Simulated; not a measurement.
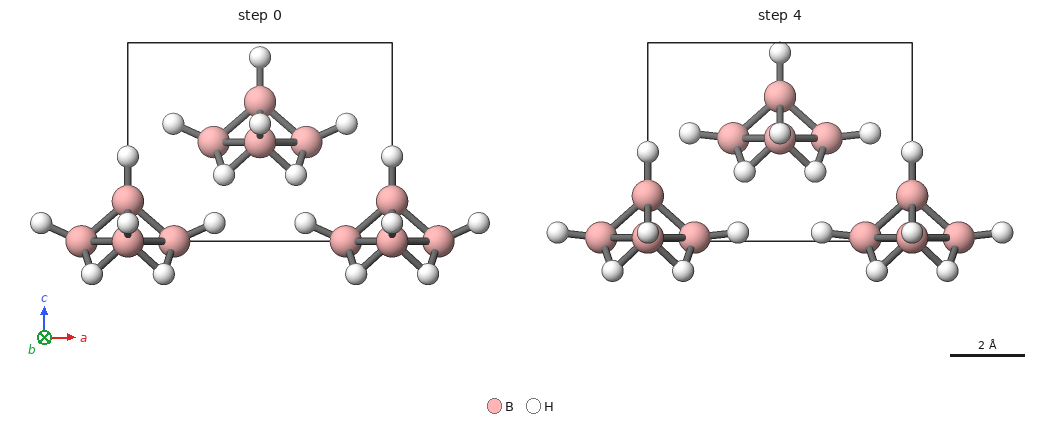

The structure of crystalline B5H9 (set up in I4mm) before (left) and after (right) a relaxation, at one scale.

Style: ball-and-stick. Shown: the conventional cell (2 times the calculation's cell), along the b axis. Lengths and directions refer to the drawn axes.

Computed with an electronic-structure code, DFT, PBE, plane-wave PAW, default files, scalar-relativistic, frozen cores. (plane-wave cutoff 420 eV; k-point mesh 7 × 7 × 7; occupations fermi dirac; smearing width 0.05 eV; no spin polarisation; potentials kind: paw, frozen_core: stored; atoms relaxed in a fixed cell; force threshold 0.02 eV/Å; at most 60 steps)

Q: Summarise the run.

A: The largest moves, 0.27 Å, are those of H atoms. Largest moves by element: H 0.27 Å, B 0.14 Å. The cell stays as it was. Some distances before and after: B–B 1.659 → 1.692 Å, B–H 1.211 → 1.189 Å, B–B 1.772 → 1.785 Å. Bond angles that change, for instance: B–B–H 114.7° → 131.7°, H–B–H 117.4° → 107.5°, B–B–H 130.1° → 134.6°. The space group stays I4mm (No. 107). The energy falls by 0.618 eV per cell of the calculation in 4 geometry steps. Largest force component: 0.95 eV/Å at the start, 0.0032 eV/Å at the end.

Timing: the run behind this (14 atoms in its input) took 42 s on one thread of Intel Xeon Platinum 8488C (Sapphire Rapids), with a peak memory of 0.48 GiB. The command was `dft run input.yaml --threads 1 --pin off --max-ram 3072MiB --backend cpu --events-out ev --progress --plain --runs-dir out`. The host was shared, so the time is rough. The program was a development build.
